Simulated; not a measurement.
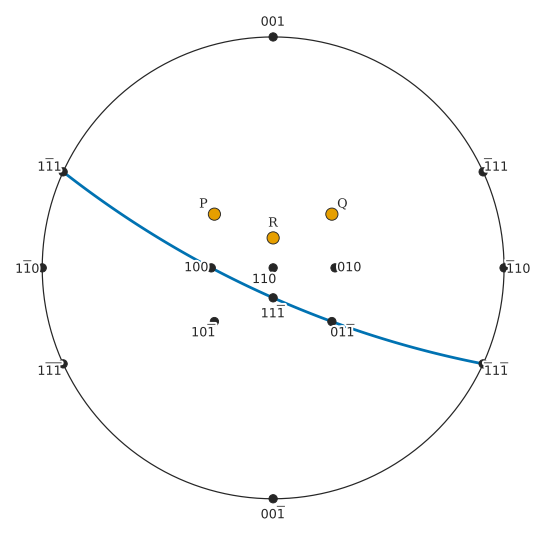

Crystal: TiSe2, coordinates from a relaxation with DFT PBE, scalar-relativistic, plane waves, PAW. Stereographic projection of plane normals (upper hemisphere) centred on (1 1 0). Geometry calculated from the standardised cell; symmetry tolerance 0.002 Å.

a = 3.540 Å, b = 3.540 Å, c = 6.706 Å, α = 90.00°, β = 90.00°, γ = 120.00°.

### Index the poles marked P, Q, R.

P is (1 0 1), in four indices (1 0 −1 1), 38.0° from the centre; Q is (0 1 1), in four indices (0 1 −1 1), 38.0° from the centre; R is (1 1 1), in four indices (1 1 −2 1), 14.8° from the centre.

### Which zone does the coloured great circle trace?

The zone [0 1 1]: its poles satisfy k + l = 0.

### What is the angle between the normals of (−1 1 −1) and (1 1 1), and what are their d_hkl = 1/|g|?

96.1°; d = 2.788 Å and 1.711 Å.

Timing: the PBE cell relaxation behind this (3 atoms in its input) needed 1.7 min on one thread of Intel Xeon 6975P-C (Granite Rapids), with a peak memory of 0.73 GiB. The host was shared with other jobs. The program was a development build.
